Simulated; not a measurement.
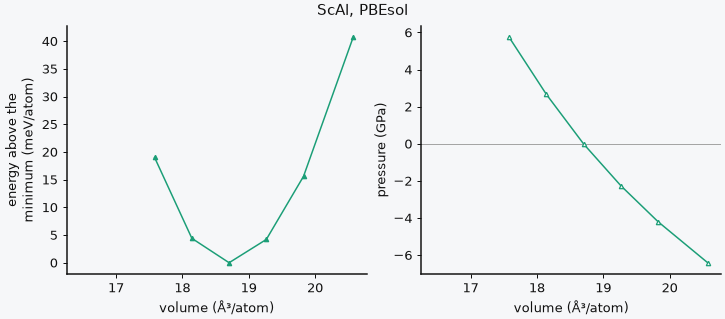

The picture above shows the energy above the minimum and pressure against volume for ScAl, space group Pm-3m (No. 221).

Cell as given: a = 3.344 Å, b = 3.344 Å, c = 3.344 Å, α = 90.00°, β = 90.00°, γ = 90.00°; 2 atoms.

Computed with an electronic-structure code: third-order Birch-Murnaghan fit to density functional energies at scaled volumes of the given relaxed cell, shape and atoms relaxed at each volume; energies count from the fitted minimum; plane waves with PAW datasets, Γ-centred k mesh. Level: PBEsol, no spin polarisation.

- wave cutoff: 420 eV
- k mesh: 12×12×12
- occupations: Gaussian
- smearing width: 0.1 eV

The points at volume 16.459 Å³/atom and 17.020 Å³/atom are left out of the plot. What values does the calculation give there?

| volume (Å³/atom) | energy above the minimum (meV/atom) | pressure (GPa) |
| --- | --- | --- |
| 16.459 | 84.9 | 13.48 |
| 17.020 | 45.2 | 9.32 |

Run times: 8 of the runs behind this (inputs of 2 atoms) took 1.5 to 5.8 s of wall time each (median 2 s), on 1 to 2 threads of Arm Neoverse V2 or Intel Xeon Platinum 8488C (Sapphire Rapids). The hosts were shared, and the program was a development build.
